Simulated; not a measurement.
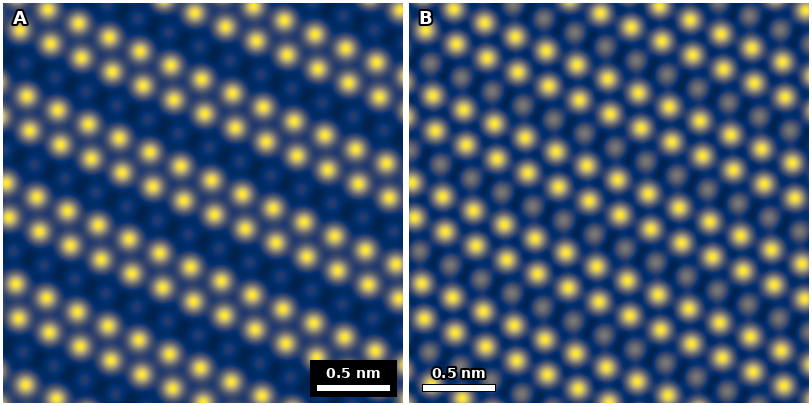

Two simulated images of the same area of AlIn2P3 (Imm2, No. 44) along [201], with a probe of 1.30 Å. One is incoherent Z contrast (Z^1.8 per atom), the other the projected potential of neutral atoms blurred by the probe (iDPC-like, thin sample). Brightness is counted from the darkest point of the image. Model: the geometry relaxed with DFT PBE, scalar-relativistic, plane waves, PAW.

Which panel is which, and how can one tell?

Answer. A is the Z-contrast image and B the potential image. The columns of 1 P + 1 Al per repeat reach about 15 % of the brightest peak (1 In + 1 P) in A but about 48 % in B, mainly since the potential grows much more slowly with atomic number.

Cost: the PBE cell relaxation behind this (6 atoms in its input) took 4.6 min (wall time) on one thread of Intel Xeon Platinum 8488C (Sapphire Rapids), with a peak memory of 0.83 GiB. The host was shared, and the program was a development build.
